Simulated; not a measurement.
System: NbP₂, space group C2/m (No. 12).

Starting cell:
```yaml
crystal:
  lattice:
    - [4.40900, -1.62020, 0.00910]
    - [4.40900, 1.62020, 0.00910]
    - [-3.63970, 0.00000, 6.55180]
  atoms:
    - { symbol: Nb, position: [0.84070, 0.84070, 0.79990] }
    - { symbol: Nb, position: [0.15930, 0.15930, 0.20010] }
    - { symbol: P, position: [0.59720, 0.59720, 0.89860] }
    - { symbol: P, position: [0.40280, 0.40280, 0.10140] }
    - { symbol: P, position: [0.13440, 0.13440, 0.52590] }
    - { symbol: P, position: [0.86560, 0.86560, 0.47410] }
```

Method: volume, enthalpy and cell of a crystal along a series of hydrostatic pressures at zero temperature, keeping its symmetry; changes are against the given cell; the k mesh follows the cell and the gap; plane waves with PAW datasets, Γ-centred k mesh; energies extrapolated to zero smearing. Level: PBEsol, no spin polarisation.

wave cutoff 420 eV; occupations Gaussian; k mesh at zero pressure 12×12×6; smearing width at zero pressure 0.1 eV.

The change of b equals the change of a.

Describe the result: the volume change, change of a, change of c and enthalpy change against applied pressure. The applied pressure takes the values −2, 0, 2, 5, 10, 20, 40 GPa.

The volume change falls from 1.27 % at applied pressure −2 GPa to −15.93 % at 40 GPa. The change of a falls from 0.34 % at applied pressure −2 GPa to −4.04 % at 40 GPa. The change of c falls from 0.41 % at applied pressure −2 GPa to −5.67 % at 40 GPa. The enthalpy change rises from −0.20 eV/atom at applied pressure −2 GPa to 3.55 eV/atom at 40 GPa. The solid is metallic at every point.

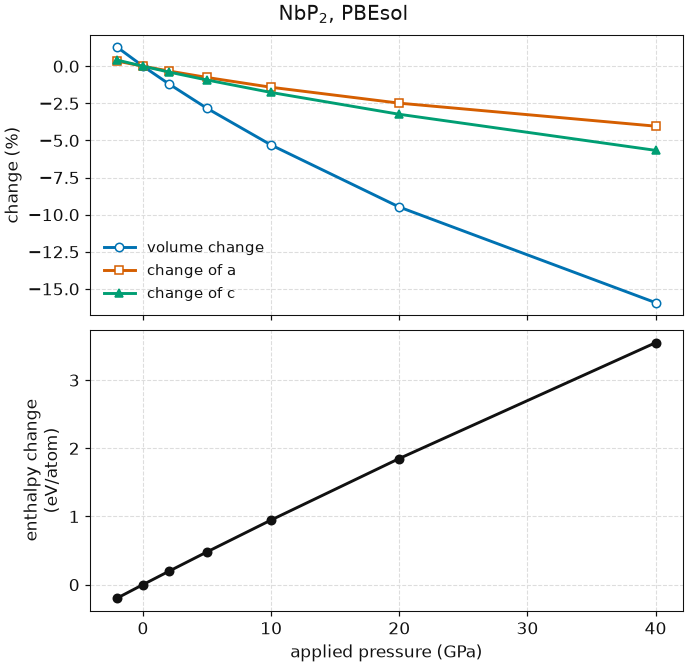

Timing: 7 timed runs behind this (inputs of 6 atoms) needed 48 to 90 s of wall time each (median 67 s), on one thread of AMD EPYC 9R45 (Zen 5). For example: PBEsol cell relaxation, 90 s. Launch command: `dft run input.yaml --threads 1 --pin off --max-ram 2560MiB --backend cpu --events-out ev --progress --plain --runs-dir out`. The hosts were shared, so the times are rough. The program was a development build.
